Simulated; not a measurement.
System: ZrO₂, space group Fm-3m (No. 225).

Starting cell:
```
CELL_PARAMETERS angstrom
0.00000 2.53500 2.53500
2.53500 0.00000 2.53500
2.53500 2.53500 0.00000
ATOMIC_POSITIONS crystal
Zr 0.00000 0.00000 0.00000
O 0.25000 0.25000 0.25000
O 0.75000 0.75000 0.75000
```

Displacement pattern for amplitude 1 (x, y, z for each atom, in the order of the cell):
```csv
atom,x,y,z
Zr1,0.00,0.00,-0.35
O2,0.00,0.00,1.00
O3,0.00,0.00,1.00
```

How it was computed, with an electronic-structure code: a normal mode of the cell frozen into a crystal at growing amplitude, by plane-wave density functional theory with PAW datasets, free energies less that of the undisturbed cell; scalar-relativistic. Level: r2SCAN, no spin polarisation.

```csv
setting,value
wave cutoff,500 eV
k mesh,8×8×8
occupations,Gaussian
smearing width,0.05 eV
k shift,"(0, 0, 0) (mesh steps)"
start,as given
```

The points at mode amplitude −0.09, −0.03, 0.06 and 0.12 follow from computed ones by symmetry.

Predict the energy change and force along the mode against mode amplitude. The mode amplitude takes the values −0.120, −0.090, −0.060, −0.030, 0.000, 0.015, 0.030, 0.045, 0.060, 0.075, 0.090, 0.105, 0.120 Å.

The energy rises on both sides of the starting structure, which is therefore the lowest of these points. The energy change is 82.0 meV/cell at mode amplitude −0.120 Å and 82.0 meV/cell at 0.120 Å; the lowest computed point is at mode amplitude 0.000 Å (0.0 meV/cell), and no other minimum shows. The force along the mode falls from 1.48 eV/Å at mode amplitude −0.120 Å to −1.48 eV/Å at 0.120 Å, and changes sign near 0.000 Å. The harmonic force constant k (E = k x²/2 near the start) is 10.4 eV/Å².

| mode amplitude, largest move (Å) | energy change (meV/cell) | force along the mode (eV/Å) |
| --- | --- | --- |
| −0.120 | 82.0 | 1.48 |
| −0.090 | 44.4 | 1.04 |
| −0.060 | 19.2 | 0.65 |
| −0.030 | 4.7 | 0.32 |
| 0.000 | 0.0 | 0.00 |
| 0.015 | 1.2 | −0.16 |
| 0.030 | 4.7 | −0.32 |
| 0.045 | 10.7 | −0.48 |
| 0.060 | 19.2 | −0.65 |
| 0.075 | 30.4 | −0.84 |
| 0.090 | 44.4 | −1.04 |
| 0.105 | 61.6 | −1.25 |
| 0.120 | 82.0 | −1.48 |

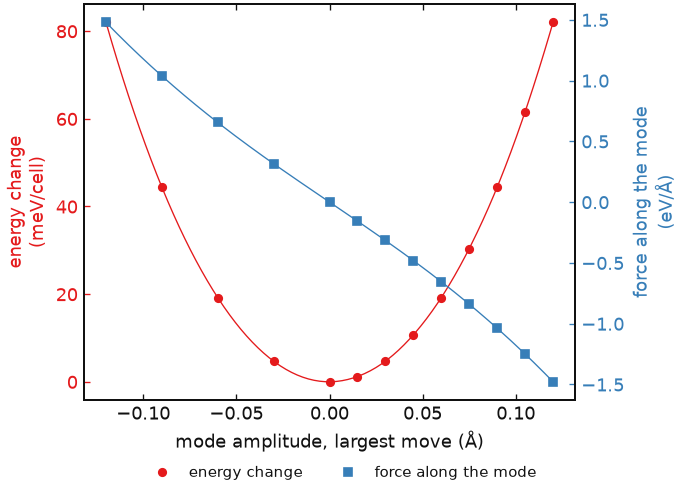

Caveats: reference crystal is not relaxed.

Time and hardware: 9 of the runs behind this (r2SCAN single point; inputs of 3 atoms) needed 4.2 to 6.6 s of wall time each (median 4.3 s), on 1 to 2 threads of Arm Neoverse V1 or Intel Xeon at 2.5 GHz (Skylake/Cascade Lake). Launch command of the longest: `dft run input.yaml --threads 1 --pin off --max-ram 2560MiB --backend cpu --events-out ev --progress --plain --runs-dir out`. The hosts were shared, and the program was a development build.
